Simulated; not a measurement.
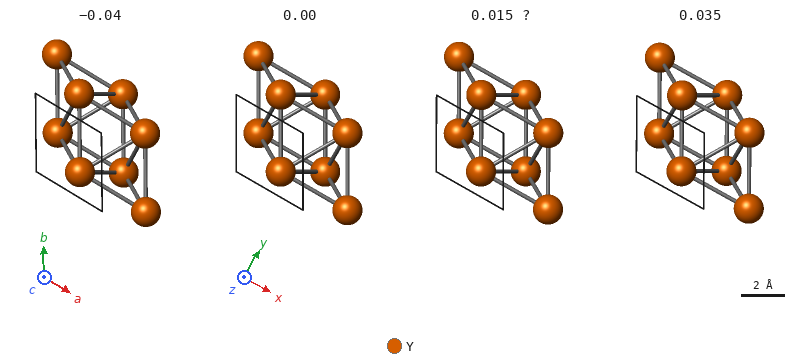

Crystalline Y (P6_3/mmc): the cell is strained in shear in the xy plane, with the atoms kept at their fractional coordinates. x, y and z are the Cartesian axes of the input. The picture is a ball-and-stick view of the cell of the calculation, repeated 2 × 2 × 1 with one cell outlined, seen along the c axis.

Theory: DFT PBEsol, scalar-relativistic, plane waves, PAW. Settings: plane-wave cutoff 420 eV; k-point mesh 18 × 18 × 8; occupations gaussian; smearing width 0.15 eV; no spin polarisation. Energies (free energies at the smearing named) are counted from the cell as listed in its source, which wasn't relaxed.

```json
{"engineering shear strain": "−0.040", "energy change (meV/atom)": "4.49"}
{"engineering shear strain": "−0.020", "energy change (meV/atom)": "1.13"}
{"engineering shear strain": "0.000", "energy change (meV/atom)": "0.00"}
{"engineering shear strain": "0.005", "energy change (meV/atom)": "0.07"}
{"engineering shear strain": "0.010", "energy change (meV/atom)": "0.28"}
{"engineering shear strain": "0.015", "energy change (meV/atom)": "?"}
{"engineering shear strain": "0.025", "energy change (meV/atom)": "1.76"}
{"engineering shear strain": "0.030", "energy change (meV/atom)": "2.53"}
{"engineering shear strain": "0.035", "energy change (meV/atom)": "3.44"}
```

One row is withheld. What is its energy?

Answer. A straight line between the two neighbours gives 0.77 meV/atom. A cubic through the four nearest rows (0.005, 0.010, 0.025, 0.030) gives, with Lagrange weights, (−0.3000)(0.07) + (1.0000)(0.28) + (0.5000)(1.76) + (−0.2000)(2.53) = 0.63 meV/atom. The calculation gives 0.63 meV/atom, so the cubic is right to the digits shown and the straight line 0.14 meV/atom too high, as the curve bends upwards here.

The whole profile:

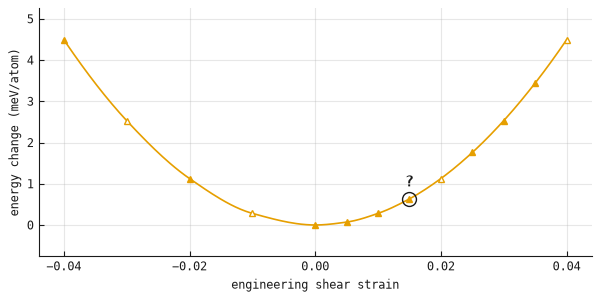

Run times: 9 of the runs behind this (PBEsol single point; inputs of 2 atoms) took 8.3 to 43 s of wall time each (median 42 s), on one thread of Arm Neoverse V1 or Arm Neoverse V2. Launch command: `dft run input.yaml --threads 1 --pin off --max-ram 2560MiB --backend cpu --events-out ev --progress --plain --runs-dir out`. The hosts were shared, and the program was a development build.
